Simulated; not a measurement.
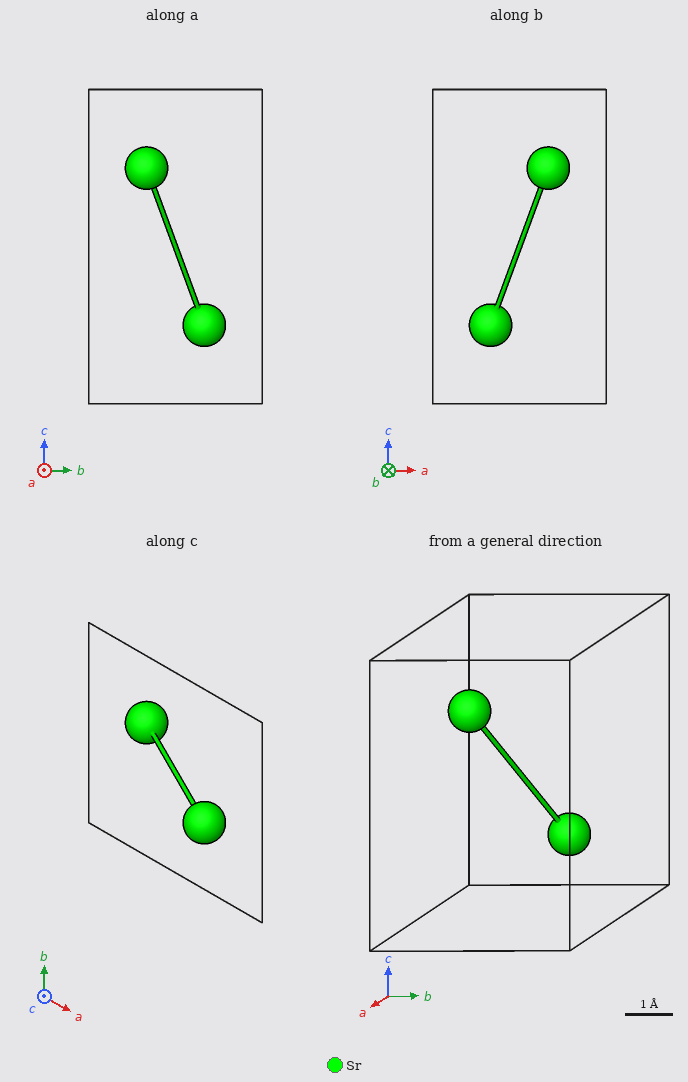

The figure gives a ball-and-stick picture of the atoms, viewed along the a axis, along the b axis, along the c axis and from a general direction. The conventional unit cell is drawn as a box.

Sticks mark Sr–Sr up to 4.70 Å (cut-off distances).

Count the atoms in the cell.

2 (strontium), counting shared atoms by their share.

What kind of lattice is this?

Primitive hexagonal.

State the space group and its number.

P6_3/mmc (No. 194), with Sr on 2c.

Which known structure type is this?

Hexagonal close-packed (Mg type).

The structure was taken from a structure as deposited in the Crystallography Open Database. The cell was then strained or its atoms displaced on purpose. It went into a calculation with the program.

The r2SCAN single point behind this (2 atoms in its input) took 22 s on one thread of Arm Neoverse V2, with a peak memory of 0.62 GiB. The host was shared, so the time is rough. The program was a development build.
